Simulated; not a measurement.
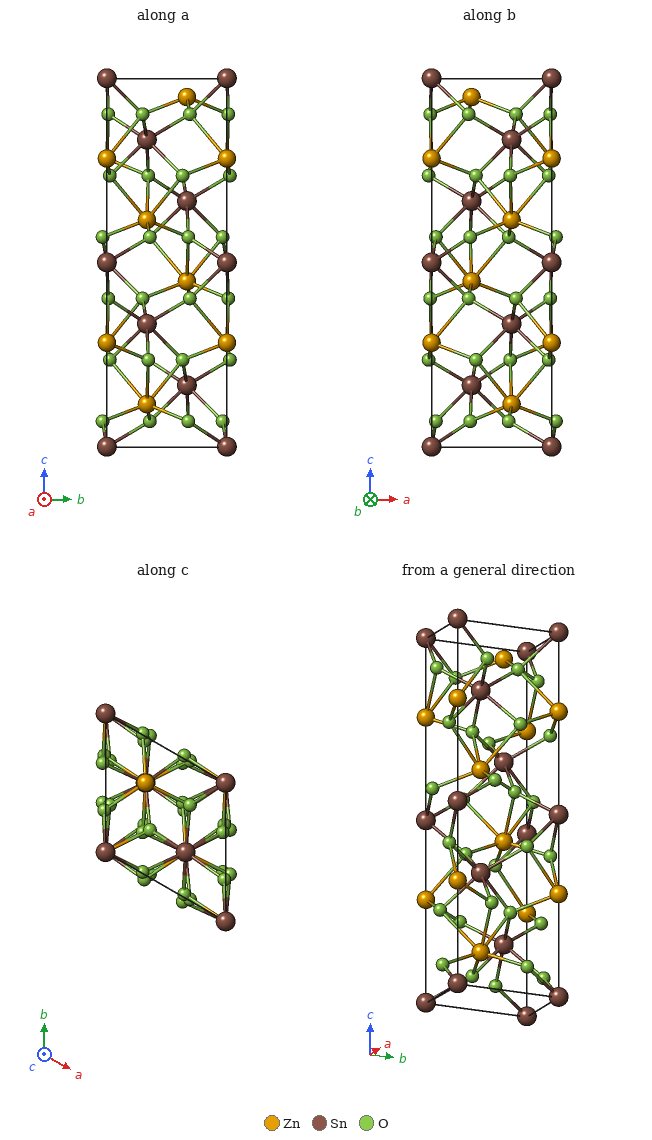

Ball-and-stick representation of a periodic structure, projected along the a axis, along the b axis, along the c axis and from a general direction. The conventional unit cell is drawn as a box.

The bonds drawn are O–Sn up to 2.61 Å, O–Zn up to 2.44 Å (cut-off distances).

The composition is ZnSnO₃.

> Describe the coordination of Zn.

Six O.

> What lies around O?

Each O has two Zn and two Sn.

> How far does the bonding extend?

The bonds build a three-dimensional framework.

Its origin is a structure listed in the Materials Project. Earlier steps of the study may have refined or changed the cell and positions. It was the input of a calculation with the program.

Cost: the PBE single point behind this (10 atoms in its input) took 19 s of wall time on one thread of Arm Neoverse V2, with a peak memory of 0.43 GiB. The host was shared, so the time is rough. The program was a development build.
